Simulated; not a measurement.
Single-point calculation, with input and output: Gd (part 2 of 2)

Continued. System: Gd (P-3m1, 4 atoms in the cell). Method: DFT, PBE, PAW with the program's default frozen-core files, scalar-relativistic, spin-polarised; cutoff 420 eV, 9×9×3 k-mesh, Fermi–Dirac smearing of 0.05 eV, collinear spins. The structure derives from a Materials Project entry. It belongs to a series of runs on one base structure; here: total moment held at 19.83 μB, PAW files.

Geometry of the input (Å; fractional positions):
```
3.6555  0.0000  0.0000
-1.8278  3.1658  0.0000
0.0000  0.0000  11.7796
Gd 0.0000  0.0000  0.0000
Gd 0.0000  0.0000  0.5000
Gd 0.3333  0.6667  0.2481
Gd 0.6667  0.3333  0.7519
```

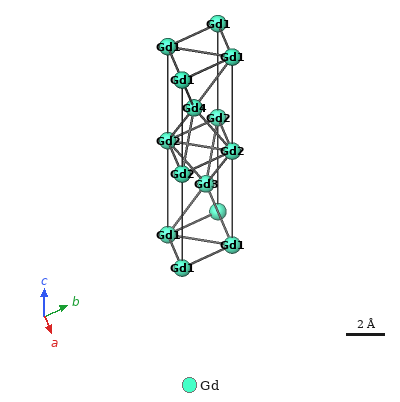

Fig. 1: The structure as given in the input (ball-and-stick view of the cell of the calculation, seen at an oblique angle; atoms are numbered from 1 in the order of the input). An atom can appear more than once, as a periodic image.

Output, continued:
```
  k-point 30 ↓: bands = ["-32.8951", "-30.2248", "-30.1596", "-30.1596", "-10.4745", "-10.4745", "-10.3624", "-8.5928", "-8.5928", "-8.5925", "-8.4515", "-8.4372", "-8.4372", "-8.2535", "-8.2468", "-8.2468", "7.8052", "7.8317", "7.8317", "7.8719", "7.8719", "7.8735", "7.9680", "11.5893", "11.5893", "11.7967", "11.8803", "11.8803", "11.9628", "11.9994", "11.9994", "12.0611", "12.1014", "12.1014", "12.1199", "12.1300", "12.1300", "12.1547", "12.1609", "12.1609", "12.1660", "12.2205", "12.2501", "12.2501", "12.2750", "12.2750", "12.3641", "12.3641", "12.4249", "12.5357", "12.5357", "12.6125", "13.5215", "13.5215", "13.6866", "13.8783", "15.1414", "15.1414", "16.1644"]
```

File v_z.tsv:
```
# z_ang	v_es[eV]	v_tot_up[eV]	v_tot_dn[eV]
# format = dft-planar-average/11
# xc	pbe
# density_cutoff_ev	1680
# datasets	Gd=:simpson_from_first_knot:soft
# lattice	3.655520646	0.000000000	0.000000000
# lattice	-1.827760323	3.165773743	0.000000000
# lattice	0.000000000	0.000000000	11.779606960
# sites	4
# site	64	0.000000000	0.000000000	0.000000000
# site	64	0.000000000	0.000000000	5.889803480
# site	64	-0.000000000	2.110515829	2.922325888
# site	64	1.827760323	1.055257914	8.857281072
0.000000	-7.216337e-1	-1.377068e1	-1.239020e1
0.147245	-3.669136e-1	-1.327935e1	-1.190882e1
0.294490	6.494702e-1	-1.184694e1	-1.049932e1
0.441735	2.223665e0	-9.613229e0	-8.284887e0
0.588980	4.246982e0	-6.766245e0	-5.447024e0
0.736225	6.556011e0	-3.603629e0	-2.286955e0
0.883471	8.826392e0	-5.632321e-1	7.587601e-1
1.030716	1.063238e1	1.828297e0	3.185373e0
1.177961	1.175858e1	3.298170e0	4.731603e0
1.325206	1.233498e1	3.968965e0	5.491466e0
1.472451	1.250069e1	4.117693e0	5.676380e0
1.619696	1.226866e1	3.897615e0	5.401350e0
1.766941	1.161582e1	3.123608e0	4.534369e0
1.914186	1.038288e1	1.513511e0	2.863147e0
2.061431	8.478581e0	-1.005621e0	3.251740e-1
2.208676	6.172759e0	-4.097743e0	-2.761552e0
2.355921	3.892504e0	-7.234354e0	-5.886515e0
2.503166	1.935695e0	-9.999370e0	-8.630899e0
2.650412	4.499232e-1	-1.211513e1	-1.071785e1
2.797657	-4.578930e-1	-1.340248e1	-1.197754e1
2.944902	-6.900070e-1	-1.373592e1	-1.229836e1
3.092147	-2.137451e-1	-1.308973e1	-1.165522e1
3.239392	9.106379e-1	-1.151787e1	-1.009689e1
3.386637	2.577812e0	-9.165511e0	-7.758363e0
3.533882	4.677578e0	-6.226445e0	-4.833864e0
3.681127	7.027183e0	-3.017743e0	-1.647298e0
3.828372	9.275643e0	3.968523e-3	1.337739e0
3.975617	1.100637e1	2.322553e0	3.621452e0
4.122862	1.206361e1	3.730717e0	5.004151e0
4.270108	1.260788e1	4.387505e0	5.630396e0
4.417353	1.275892e1	4.596642e0	5.719361e0
4.564598	1.252642e1	4.483826e0	5.375961e0
4.711843	1.189671e1	3.792794e0	4.486453e0
4.859088	1.073045e1	2.308177e0	2.852264e0
5.006333	8.896841e0	-6.890976e-2	3.427910e-1
5.153578	6.610757e0	-3.075525e0	-2.761117e0
5.300823	4.296848e0	-6.200549e0	-5.943879e0
5.448068	2.279184e0	-8.997238e0	-8.774668e0
5.595313	7.171459e-1	-1.117344e1	-1.097341e1
5.742558	-2.874418e-1	-1.255625e1	-1.236871e1
5.889803	-6.376023e-1	-1.302957e1	-1.284612e1
6.037049	-2.874417e-1	-1.255625e1	-1.236871e1
6.184294	7.171460e-1	-1.117344e1	-1.097341e1
6.331539	2.279184e0	-8.997238e0	-8.774668e0
6.478784	4.296848e0	-6.200549e0	-5.943879e0
6.626029	6.610757e0	-3.075525e0	-2.761117e0
6.773274	8.896842e0	-6.890948e-2	3.427910e-1
6.920519	1.073045e1	2.308178e0	2.852264e0
7.067764	1.189671e1	3.792795e0	4.486453e0
7.215009	1.252642e1	4.483827e0	5.375961e0
7.362254	1.275892e1	4.596642e0	5.719361e0
7.509499	1.260788e1	4.387505e0	5.630396e0
7.656745	1.206361e1	3.730717e0	5.004151e0
7.803990	1.100637e1	2.322553e0	3.621452e0
7.951235	9.275643e0	3.968920e-3	1.337739e0
8.098480	7.027183e0	-3.017742e0	-1.647298e0
8.245725	4.677578e0	-6.226445e0	-4.833864e0
8.392970	2.577812e0	-9.165510e0	-7.758363e0
8.540215	9.106383e-1	-1.151787e1	-1.009689e1
8.687460	-2.137447e-1	-1.308973e1	-1.165522e1
8.834705	-6.900066e-1	-1.373592e1	-1.229835e1
8.981950	-4.578926e-1	-1.340248e1	-1.197754e1
9.129195	4.499237e-1	-1.211513e1	-1.071785e1
9.276440	1.935695e0	-9.999370e0	-8.630898e0
9.423686	3.892505e0	-7.234353e0	-5.886514e0
9.570931	6.172760e0	-4.097743e0	-2.761552e0
9.718176	8.478581e0	-1.005620e0	3.251743e-1
9.865421	1.038288e1	1.513512e0	2.863147e0
10.012666	1.161582e1	3.123609e0	4.534369e0
10.159911	1.226866e1	3.897615e0	5.401350e0
10.307156	1.250069e1	4.117694e0	5.676380e0
10.454401	1.233498e1	3.968966e0	5.491465e0
10.601646	1.175858e1	3.298170e0	4.731603e0
10.748891	1.063238e1	1.828298e0	3.185373e0
10.896136	8.826392e0	-5.632317e-1	7.587601e-1
11.043382	6.556011e0	-3.603629e0	-2.286955e0
11.190627	4.246982e0	-6.766245e0	-5.447024e0
11.337872	2.223665e0	-9.613229e0	-8.284886e0
11.485117	6.494703e-1	-1.184694e1	-1.049932e1
11.632362	-3.669136e-1	-1.327935e1	-1.190882e1
```

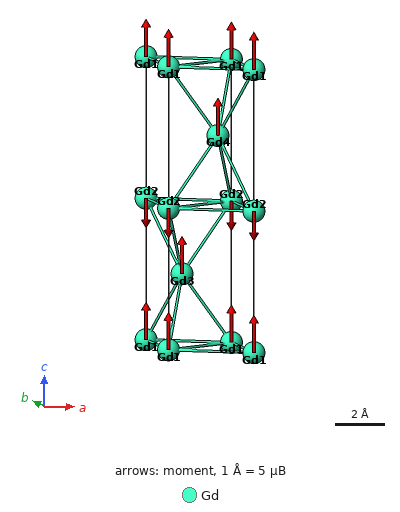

Fig. 2: Magnetic moments of the sites as red arrows (ball-and-stick view of the cell of the calculation, seen slightly off an axis; atoms are numbered from 1 in the order of the input); small moments hardly show. The run is collinear, so the axis drawn is arbitrary. Site moments: Gd1, Gd3, Gd4 (7.94 μB); Gd2 (−6.34 μB). They are counted near the atoms and needn't add up to the moment of the cell.

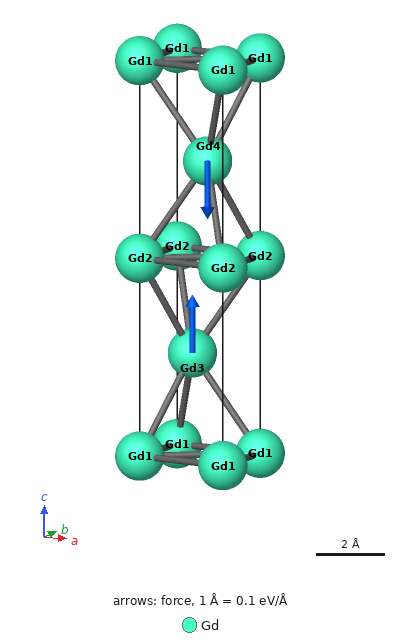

Fig. 3: Forces on the atoms as blue arrows (ball-and-stick view of the cell of the calculation, seen slightly off an axis; atoms are numbered from 1 in the order of the input). The largest act on Gd3, Gd4 (0.17 eV/Å). The geometry is not a stationary point of this energy.

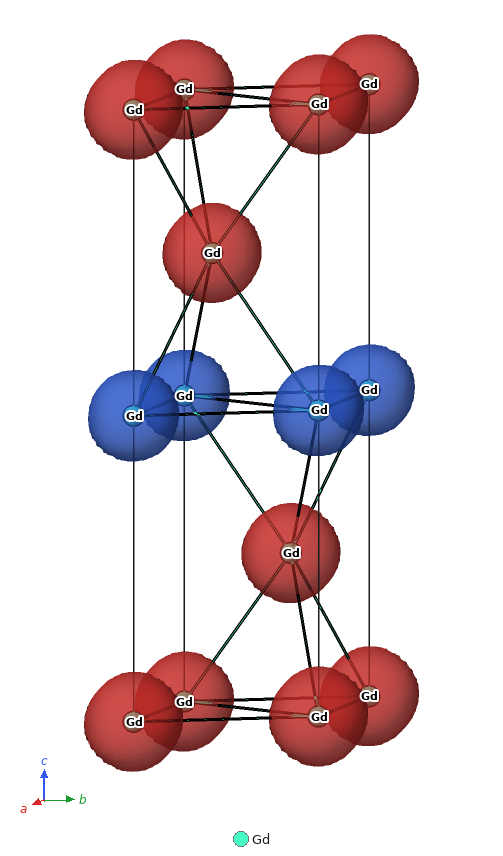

Fig. 4: Isosurfaces of the magnetisation density (up minus down) at +0.2 (red) and −0.2 e/Å³ (blue), seen slightly off an axis. Sticks mark near contacts. The outline is the cell set on symmetry axes of the magnetic structure. The largest spin moments sit on Gd: +7.9 μB (×3) and −6.3 μB in one cell of 4 atoms: ferrimagnetic. The cell of the calculation (4 atoms) carries 19.8 μB net. In a PAW calculation such maps are meaningful between the atoms, not at the nuclei.

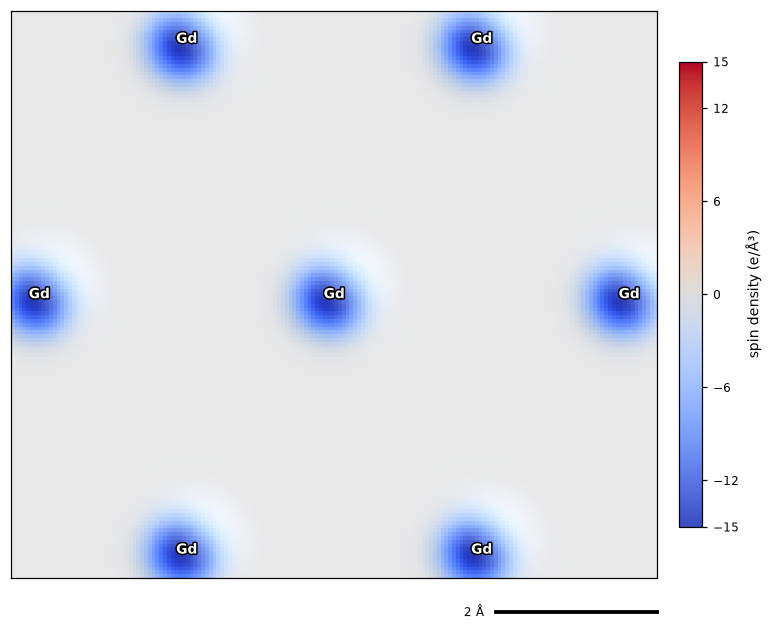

Fig. 5: Magnetisation density (up minus down) on the (001) plane of the conventional cell of the magnetic structure. Atoms in the plane: Gd. The largest spin moments sit on Gd: +7.9 μB (×3) and −6.3 μB in one cell of 4 atoms: ferrimagnetic. The cell of the calculation (4 atoms) carries 19.8 μB net.

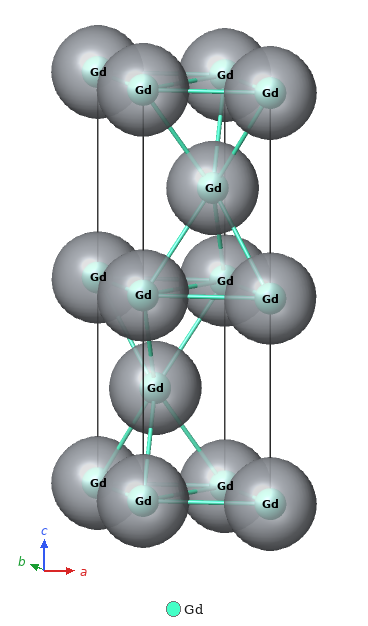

Fig. 6: Isosurface of the valence pseudo-density at 0.2 e/Å³ (grey), seen slightly off an axis. Sticks mark near contacts. The outline is the cell set on symmetry axes of the magnetic structure. At this value the density breaks into separate islands; it holds about 85 % of the electrons treated as valence (semicore included). It is pinched off along the Gd–Gd (3.60 Å) and Gd–Gd (3.66 Å) contacts. On the grid the lowest density along these lines, outside the cores, is 0.1 e/Å³ (Gd–Gd, 3.60 Å) and 0.1 e/Å³ (Gd–Gd, 3.66 Å).

Key numbers:

| quantity | value |
| --- | --- |
| outcome | converged |
| space group (tolerance 0.01 Å) | P-3m1 (164) |
| electrons treated | 72 |
| free energy | −37327.9175 eV |
| Fermi energy | 11.846 eV |
| net moment of the cell | 19.83 μB |
| integrated absolute moment | 32.91 μB |
| pressure | 1.28 GPa |
| largest force (length of the vector) | 0.174 eV/Å |
| wall time | 15 s (CPU time 29 s) |
| peak memory | 0.69 GiB |

Remarks:

The program warns: the SCF threshold is looser than advised for the printed stress.

Hardware: 2 threads of AMD EPYC 9R45 (Zen 5). The host was shared with other jobs. The program was a development build.
